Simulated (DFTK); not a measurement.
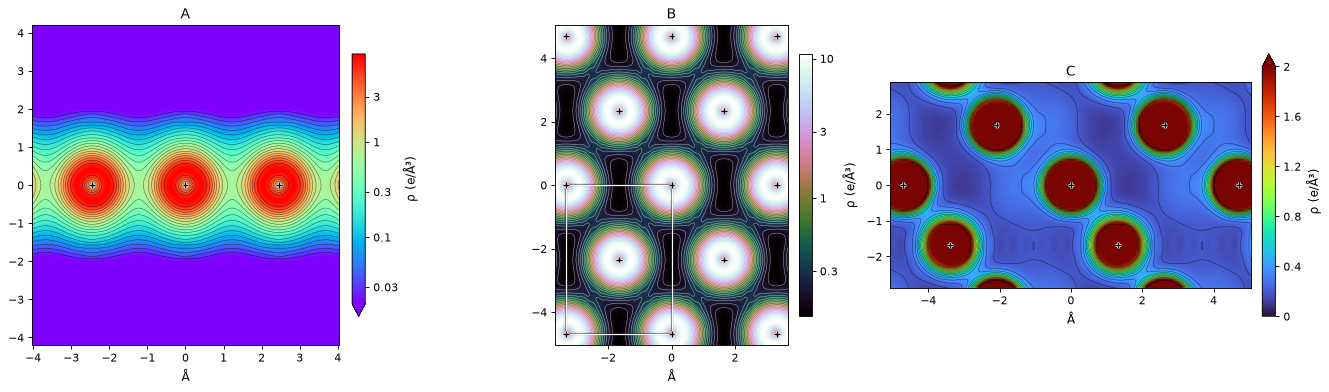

The valence electron density of 3 systems, each on a plane through atoms (crosses mark nuclei in the plane).

These are results of Kohn-Sham DFT of a periodic cell, PBE, dojo.nc.sr.PBE.v0_4_1.standard.upf (DFTK 0.8.2), not measurements.

System 1: Ti₂O, the (110) plane of the conventional cell. Space group P-3m1; not relaxed (largest force 1.1 eV/Å); computed pressure about 12 GPa in this cell.

System 2: Au, the (110) plane of the conventional cell. Space group Im-3m; a structure from a database of computed crystals, not necessarily the ambient phase.

System 3: Ir, the (100) plane of the calculation cell, a cut from vacuum to vacuum. 

```
Ir
1.0
     2.45184    0.00000    0.00000
     0.00000    2.45184    0.00000
     0.00000    0.00000   23.80000
Ir
1
Direct
  0.00000 0.00000 0.29412
```

> Which map belongs to which system?

Panel A is system 3, Ir: the plane holds Ir. Ir–Ir (2.45 Å): ρ at the midpoint is about 0.67 e/Å³. Panel B is system 2, Au: the plane holds Au. Au–Au (2.87 Å): ρ is about 0.3 e/Å³ halfway. Panel C is system 1, Ti₂O: the plane holds Ti and O. Ti–O (2.14 Å): ρ at the midpoint is about 0.43 e/Å³.

Cost: 3 timed runs behind this (PBE single point) took 71 s to 11 min of wall time each, on one thread of AMD EPYC (Zen 3) or Intel Xeon Platinum 8488C (Sapphire Rapids). Launch command: `julia --threads=1 run.jl`. The hosts were shared, so the times are rough.
